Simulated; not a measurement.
## Rh: a changed input and its effect

System: Rh (P6₃/mmc, 2 atoms in the cell).
Method of run A: DFT PBE, scalar-relativistic, plane waves, PAW, PAW set soft_1, spin-polarised.

The structure derives from a Materials Project entry. Text and figures count atoms from 1; the logs count them from 0 in places.

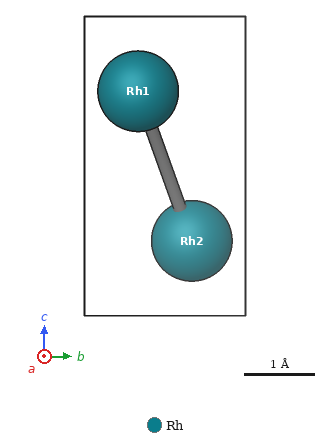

Figure 1. The structure (ball-and-stick view of the cell of the calculation, along the a axis; atoms are numbered from 1 in the order of the input). An atom can appear more than once, as a periodic image.

**Input, run A**
```yaml
crystal:
  lattice:
    - [2.6692693142, 0.0, 0.0]
    - [-1.3346346571, 2.3116550356, 0.0]
    - [0.0, 0.0, 4.2956488669]
  atoms:
    - { symbol: Rh, position: [0.6666666667, 0.3333333333, 0.75], spin: 1.0 }
    - { symbol: Rh, position: [0.3333333333, 0.6666666667, 0.25], spin: 1.0 }
basis:
  ecutwfc: 420
kpoints:
  mp_grid: { grid: [21, 21, 12] }
hamiltonian:
  xc: pbe
  pseudopotentials: { kind: paw, paw: { folder: soft_1 } }
scf:
  occupations: { method: gaussian, width: 0.15 }
  lower_state_search: "off"
output:
  forces: true
  stress: true
  eigenvalues: true
  populations: true
magnetization:
  spin_polarized: true
  initial_magnetization: 2.0
  spin_locking: { lock_magnetization: hard }
```

Launched with:
```bash
dft run input.yaml --threads 2 --pin off --max-ram 4096MiB --backend cpu --events-out ev --progress --plain --runs-dir out
```

Hardware: 2 threads of Arm Neoverse N1, 98 GiB of memory available, shared host.

**Output, shortened to warnings, some set-up lines, iterations and results (run A)**
```
Warning: output.stress: scf.convergence.dr2_threshold = 1e-7 eV (the SCF's general default) is looser than the 2e-10 eV advised for a printed stress (1e-10 eV for each atom of the cell: 2). What an SCF threshold leaves in a stress goes as its square root, and in the free energy as the threshold itself, and one threshold admits the most on a small cell: of the crystals measured, under no hybrid …
Basis set: ecut = 420 eV, 537 PW (Γ), exchange–correlation on 36×36×60 points (8 copies of the dense FFT grid, shifted against one another)
Symmetry: 24 space group operations
k-points: 336 of 5292
Initial density: superposition of atomic densities (chi_scale 0.1, normalization cell)
[...]
SCF iter   1: F=—  HF=-12806.200938 eV  |F-HF|=—  |Δ(HF+E_count)|=         —  Δρ=5.34e-2 (↑5.31e-2 ↓5.34e-2)  dr2=2.65e0  dr2_m=4.32e-2  M=2.000 μB ∫|m|=2.000 μB  β_m=0.30  …
SCF iter   2: F=—  HF=-12805.703864 eV  |F-HF|=—  |Δ(HF+E_count)|=   4.97e-1  Δρ=3.60e-2 (↑3.13e-2 ↓3.60e-2)  dr2=1.03e0  dr2_m=2.11e-2  M=2.000 μB ∫|m|=2.001 μB  β_m=0.53  …
SCF iter   3: F=—  HF=-12805.433106 eV  |F-HF|=—  |Δ(HF+E_count)|=   2.71e-1  Δρ=7.37e-3 (↑4.33e-3 ↓7.37e-3)  dr2=1.08e-2  dr2_m=1.50e-3  M=2.000 μB ∫|m|=2.011 μB  β_m=0.76  …
SCF iter   4: F=—  HF=-12805.441318 eV  |F-HF|=—  |Δ(HF+E_count)|=   8.21e-3  Δρ=8.50e-4 (↑4.44e-4 ↓8.50e-4)  dr2=1.33e-4  dr2_m=7.13e-5  M=2.000 μB ∫|m|=2.019 μB  β_m=0.88  …
SCF iter   5: F=—  HF=-12805.441390 eV  |F-HF|=—  |Δ(HF+E_count)|=   7.14e-5  Δρ=3.10e-4 (↑3.10e-4 ↓1.37e-4)  dr2=1.28e-5  dr2_m=1.01e-5  M=2.000 μB ∫|m|=2.021 μB  β_m=0.94  …
SCF iter   6: F=—  HF=-12805.441398 eV  |F-HF|=—  |Δ(HF+E_count)|=   8.60e-6  Δρ=8.25e-5 (↑7.88e-5 ↓8.25e-5)  dr2=2.11e-6  dr2_m=5.80e-7  M=2.000 μB ∫|m|=2.022 μB  β_m=0.85  …
SCF iter   7: F=—  HF=-12805.441398 eV  |F-HF|=—  |Δ(HF+E_count)|=   4.31e-8  Δρ=2.39e-5 (↑1.06e-5 ↓2.39e-5)  dr2=1.77e-7  dr2_m=2.47e-8  M=2.000 μB ∫|m|=2.022 μB  β_m=0.83  …
SCF iter   8: F=-12805.441398 eV  HF=-12805.441398 eV  |F-HF|=2.75e-10  |Δ(HF+E_count)|=   3.01e-8  Δρ=1.44e-6 (↑1.35e-6 ↓1.44e-6)  dr2=4.65e-11  dr2_m=4.29e-10  M=2.000 μB …
SCF 1 converged in 8 iterations: F = -12805.441398 eV  dr2 = 4.65e-11
SCF converged after 8 iterations
Stability checked in part: among states of this total moment the steps that led to this state did not find it unstable. No probe was made; neither looks for a lower state of another moment (fixed_total_moment; see scf.lower_state_search)
Magnetization: 2.0000 μB (18.0000 up, 16.0000 down)
Absolute magnetization: 2.0225 μB (∫|ρ↑−ρ↓|, with the PAW one-centre terms)
Spin contamination: 0.0054 ħ² per cell (⟨S²⟩ above its minimum at these occupations)
Per-site moments (μB) at R_I (Å): [(0.9834226678592637, 1.0904482053441416), (0.9834226678592635, 1.0904482053441416)]
Free energy (F): -12805.441398 eV
Harris-Foulkes:  -12805.441398 eV  (|F-HF|=2.75e-10)
Internal energy: -12805.406379 eV  (E = F + TS)
E sigma→0 (E₀):  -12805.423889 eV
Entropy (-TS):   -0.035019 eV (-17.510 meV/atom)
Fermi energy:    23.451386 (↑ 23.767075, ↓ 23.135697) eV
--- Per-component energies (eV) ---
  E_band       = -135.404860
  E_kinetic    = 1079.552434
  E_local      = -2857.589481  (includes V_loc(G=0)·N_el)
  E_nonlocal   = 597.707532
  E_hartree    = 1066.715638
  E_xc         = -405.225969
  E_vxc        = -508.684577  (∫ρ·V_xc dr)
  E_paw        = -7207.877432  (= ΣΔE_a)
  E_vpaw       = -579.821969  (= ΣTr[D̂ρ^β])
  E_aug_tail   = 0.000047  (compensation charges beyond the density's cutoff)
  E_ewald      = -5078.689148
  E_smearing   = -0.035019  (= −TS)
  E_closure    = -0.000000  (closes the sum)
  Σ components = -12805.441398   (vs F -12805.441398, Δ=0.00e0)
--- Forces (eV/Å), atoms counted from 1 ---
  atom   1  Rh     0.00000000    -0.00000000     0.00000000
  atom   2  Rh     0.00000000     0.00000000     0.00000000
  max |Σ_I F_I| component: 9.25e-18 eV/Å
--- Stress (GPa, compression-positive) ---
       25.098127       0.000000       0.000000
        0.000000      25.098127       0.000000
        0.000000       0.000000      26.382888
  P = ⅓ Tr σ = 25.5264 GPa (255.264 kbar)
--- Löwdin populations: 2 sites ---
  site symbol       q [e]    m [muB]
     0     Rh     16.8937     1.0066
     1     Rh     16.8937     1.0066
  spilling = 0.006256 (of n_electrons = 34.000000)
```

The input of run B differs as follows (lines with − go, lines with + come):
```diff
-    - { symbol: Rh, position: [0.6666666667, 0.3333333333, 0.75], spin: 1.0 }
-    - { symbol: Rh, position: [0.3333333333, 0.6666666667, 0.25], spin: 1.0 }
+    - { symbol: Rh, position: [0.6666666667, 0.3333333333, 0.75], spin: 0.25 }
+    - { symbol: Rh, position: [0.3333333333, 0.6666666667, 0.25], spin: 0.25 }
-  initial_magnetization: 2.0
+  initial_magnetization: 0.5
```

What does this change do to the results?

The total moment is fixed by the input in run A and run B, so the state need not be the lowest. With the same functional and potentials, run B lies 132.8 meV per atom lower. The net moment of the cell goes from 2.00 to 0.50 μB. The pressure goes from 25.53 to 19.06 GPa. The SCF takes 9 iterations against 8.

**Output, shortened to warnings, some set-up lines, iterations and results (run B)**
```
Warning: output.stress: scf.convergence.dr2_threshold = 1e-7 eV (the SCF's general default) is looser than the 2e-10 eV advised for a printed stress (1e-10 eV for each atom of the cell: 2). What an SCF threshold leaves in a stress goes as its square root, and in the free energy as the threshold itself, and one threshold admits the most on a small cell: of the crystals measured, under no hybrid …
Basis set: ecut = 420 eV, 537 PW (Γ), exchange–correlation on 36×36×60 points (8 copies of the dense FFT grid, shifted against one another)
Symmetry: 24 space group operations
k-points: 336 of 5292
Initial density: superposition of atomic densities (chi_scale 0.1, normalization cell)
[...]
SCF iter   1: F=—  HF=-12806.579264 eV  |F-HF|=—  |Δ(HF+E_count)|=         —  Δρ=5.40e-2 (↑5.37e-2 ↓5.40e-2)  dr2=2.88e0  dr2_m=2.72e-3  M=0.500 μB ∫|m|=0.500 μB  β_m=0.30  …
SCF iter   2: F=—  HF=-12806.017355 eV  |F-HF|=—  |Δ(HF+E_count)|=   5.62e-1  Δρ=3.45e-2 (↑3.30e-2 ↓3.45e-2)  dr2=1.11e0  dr2_m=1.34e-3  M=0.500 μB ∫|m|=0.501 μB  β_m=0.52  …
SCF iter   3: F=—  HF=-12805.700760 eV  |F-HF|=—  |Δ(HF+E_count)|=   3.17e-1  Δρ=6.23e-3 (↑5.41e-3 ↓6.23e-3)  dr2=1.18e-2  dr2_m=1.05e-4  M=0.500 μB ∫|m|=0.504 μB  β_m=0.75  …
SCF iter   4: F=—  HF=-12805.707058 eV  |F-HF|=—  |Δ(HF+E_count)|=   6.30e-3  Δρ=4.98e-4 (↑2.81e-4 ↓4.98e-4)  dr2=1.07e-4  dr2_m=6.77e-6  M=0.500 μB ∫|m|=0.507 μB  β_m=0.88  …
SCF iter   5: F=—  HF=-12805.707051 eV  |F-HF|=—  |Δ(HF+E_count)|=   6.67e-6  Δρ=1.68e-4 (↑1.68e-4 ↓7.20e-5)  dr2=1.06e-5  dr2_m=9.71e-7  M=0.500 μB ∫|m|=0.507 μB  β_m=0.94  …
SCF iter   6: F=—  HF=-12805.707049 eV  |F-HF|=—  |Δ(HF+E_count)|=   1.57e-6  Δρ=3.13e-5 (↑3.13e-5 ↓2.31e-5)  dr2=2.13e-7  dr2_m=8.39e-8  M=0.500 μB ∫|m|=0.508 μB  β_m=0.92  …
SCF iter   7: F=-12805.707049 eV  HF=-12805.707049 eV  |F-HF|=2.27e-8  |Δ(HF+E_count)|=   7.18e-8  Δρ=1.09e-5 (↑9.25e-6 ↓1.09e-5)  dr2=3.76e-8  dr2_m=7.46e-9  M=0.500 μB …
SCF iter   8: F=-12805.707049 eV  HF=-12805.707049 eV  |F-HF|=4.82e-10  |Δ(HF+E_count)|=   6.13e-9  Δρ=1.98e-6 (↑1.53e-6 ↓1.98e-6)  dr2=1.70e-10  dr2_m=6.90e-10  M=0.500 μB …
SCF iter   9: F=-12805.707049 eV  HF=-12805.707049 eV  |F-HF|=2.36e-11  |Δ(HF+E_count)|=  7.84e-10  Δρ=4.93e-7 (↑4.93e-7 ↓1.10e-7)  dr2=5.04e-11  dr2_m=1.74e-11  M=0.500 μB …
SCF 1 converged in 9 iterations: F = -12805.707049 eV  dr2 = 5.04e-11
SCF converged after 9 iterations
Stability checked in part: among states of this total moment the steps that led to this state did not find it unstable. No probe was made; neither looks for a lower state of another moment (fixed_total_moment; see scf.lower_state_search)
Magnetization: 0.5000 μB (17.2500 up, 16.7500 down)
Absolute magnetization: 0.5079 μB (∫|ρ↑−ρ↓|, with the PAW one-centre terms)
Spin contamination: 0.0005 ħ² per cell (⟨S²⟩ above its minimum at these occupations)
Per-site moments (μB) at R_I (Å): [(0.24732182439763103, 1.0904482053441416), (0.24732182439763117, 1.0904482053441416)]
Free energy (F): -12805.707049 eV
Harris-Foulkes:  -12805.707049 eV  (|F-HF|=2.36e-11)
Internal energy: -12805.671039 eV  (E = F + TS)
E sigma→0 (E₀):  -12805.689044 eV
Entropy (-TS):   -0.036011 eV (-18.005 meV/atom)
Fermi energy:    23.587906 (↑ 23.654435, ↓ 23.521378) eV
--- Per-component energies (eV) ---
  E_band       = -137.139598
  E_kinetic    = 1078.690063
  E_local      = -2854.897064  (includes V_loc(G=0)·N_el)
  E_nonlocal   = 596.541652
  E_hartree    = 1064.978023
  E_xc         = -405.112503
  E_vxc        = -508.542275  (∫ρ·V_xc dr)
  E_paw        = -7207.182109  (= ΣΔE_a)
  E_vpaw       = -578.887600  (= ΣTr[D̂ρ^β])
  E_aug_tail   = 0.000047  (compensation charges beyond the density's cutoff)
  E_ewald      = -5078.689148
  E_smearing   = -0.036011  (= −TS)
  E_closure    = 0.000000  (closes the sum)
  Σ components = -12805.707049   (vs F -12805.707049, Δ=0.00e0)
--- Forces (eV/Å), atoms counted from 1 ---
  atom   1  Rh     0.00000000    -0.00000000     0.00000000
  atom   2  Rh    -0.00000000     0.00000000     0.00000000
  max |Σ_I F_I| component: 4.63e-18 eV/Å
--- Stress (GPa, compression-positive) ---
       18.722313       0.000000       0.000000
       -0.000000      18.722313       0.000000
        0.000000       0.000000      19.746409
  P = ⅓ Tr σ = 19.0637 GPa (190.637 kbar)
--- Löwdin populations: 2 sites ---
  site symbol       q [e]    m [muB]
     0     Rh     16.8919     0.2522
     1     Rh     16.8919     0.2522
  spilling = 0.006356 (of n_electrons = 34.000000)
```

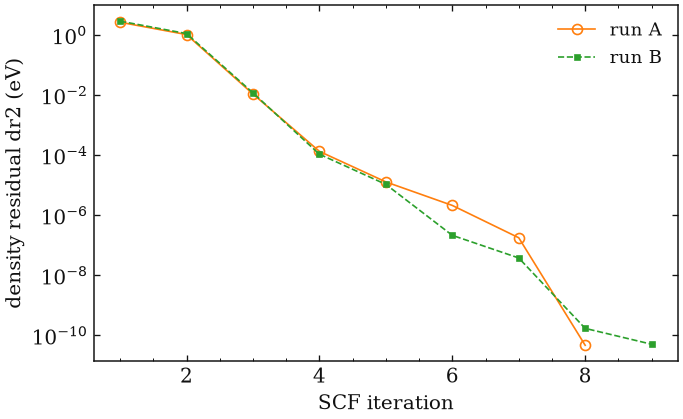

Figure 2. Convergence of the two runs: density residual dr2 against the SCF iteration. Run A takes 8 iterations in all, and run B takes 9.

**The two runs side by side**

```csv
quantity,run A,run B
outcome,converged,converged
free energy per atom (eV),−6402.7207,−6402.8535
"energy per atom, smearing taken to zero (eV)",−6402.7119,−6402.8445
gap on the mesh (eV),0.00,0.00
net moment of the cell (μB),2.00,0.50
absolute moment of the cell (μB),2.02,0.51
pressure (GPa),25.53,19.06
largest force (eV/Å),0.000,0.000
SCF iterations,8,9
irreducible k-points,336,336
plane waves at Γ,537,537
wall time (shared host),20 s,24 s
```

For both runs: Warnings: the SCF threshold is looser than advised for the printed stress. For run A: The cell is under a pressure of 26 GPa at this level, so it is not at its volume of zero pressure. For run B: The cell is under a pressure of 19.1 GPa at this level, so it is not at its volume of zero pressure.
